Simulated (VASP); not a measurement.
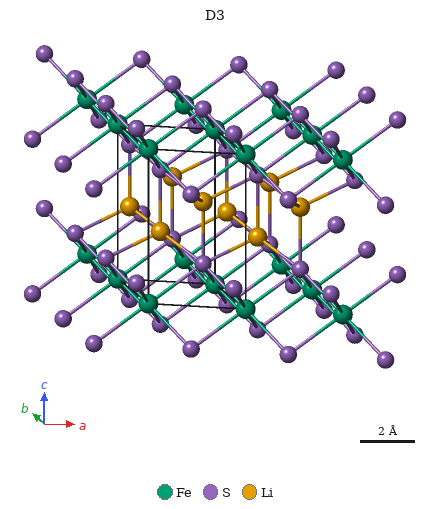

A crystal of Li2FeS2 (set up in P-3m1), relaxed (cell and atoms) with several dispersion corrections. The picture shows the result with D3. Style: ball-and-stick. Shown: the cell of the calculation, repeated 2 × 2 × 1 with one cell outlined, slightly off an axis.

Computed with VASP 6.6.1: revPBE, VASP PAW PBE potentials, recommended. (plane-wave cutoff 600 eV; k-point mesh 6 × 6 × 4; occupations fermi-dirac; smearing width 0.05 eV; collinear spin)

```csv
dispersion correction,volume (Å³/atom),a (Å),c (Å)
D3,14.687,3.746,6.042
D2,14.870,3.785,5.992
D3(BJ),14.092,3.702,5.937
dDsC,14.560,3.737,6.021
D4,?,?,?
none,15.712,3.836,6.165
```

Q: Estimate the missing row from the others, and compare with the calculation.

A: With D4 the volume falls between dDsC (14.560) and D3 (14.687). The calculation gives 14.649 Å³/atom (a = 3.747 Å, c = 6.024 Å). In order of volume: D3(BJ) < dDsC < D4 < D3 < D2 < none; the spread is 11.5 %.

Timing: 6 timed runs behind this (inputs of 5 atoms) took 8.2 to 20 min of wall time each (median 12 min), on one MPI rank of Intel Xeon Platinum 8488C (Sapphire Rapids). The hosts were shared with other jobs.
